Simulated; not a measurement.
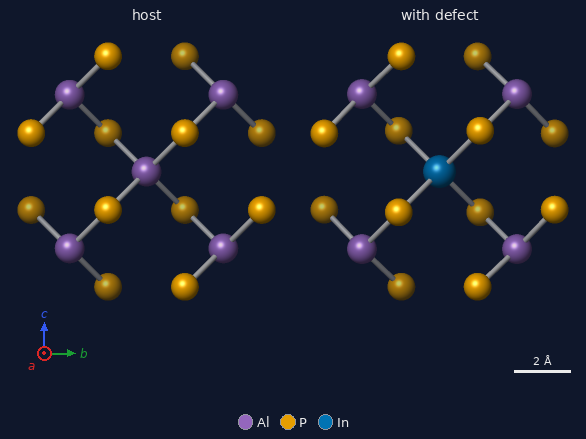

Left: perfect AlP. Right: the same region with one point defect, after relaxing the atoms in a supercell of 32 sites. A ball-and-stick model of the atoms within 4.6 Å of one point, in a slice 5.0 Å thick across the line of sight, seen along the a axis.

All numbers below come from DFT PBE, scalar-relativistic, plane waves, PAW. Settings: plane-wave cutoff 420 eV; k-point mesh 2 × 2 × 2; occupations gaussian; smearing width 0.01 eV; mesh shifted by (0.5, 0.5, 0.5); no spin polarisation. The cell is small and the k-mesh coarse, so the numbers are rough. The axes drawn are those of the host's conventional cell.

What kind of defect was made?

An aluminium atom is replaced by indium.

The charge state of the cell is 0.

How does the lattice respond?

In the host the Al atom has 4 P at 2.38 Å; the In atom ends with 4 P at 2.53 Å. Of the host's atoms, a phosphorus atom moves furthest from its site, by 0.14 Å. Relaxing the atoms from the host's sites lowers the energy by 0.50 eV. At a tolerance of 0.02 Å the relaxed supercell has space group I-43m.

Wall times with 32 atoms in the input, where recorded: PBE single point, 3.9 s on 4 threads of Arm Neoverse V1; PBE relaxation, 39 s on 4 threads of Arm Neoverse N1. The times give a sense of scale, and aren't a controlled comparison. The machines were shared, so the times are rough. The program was a development build.
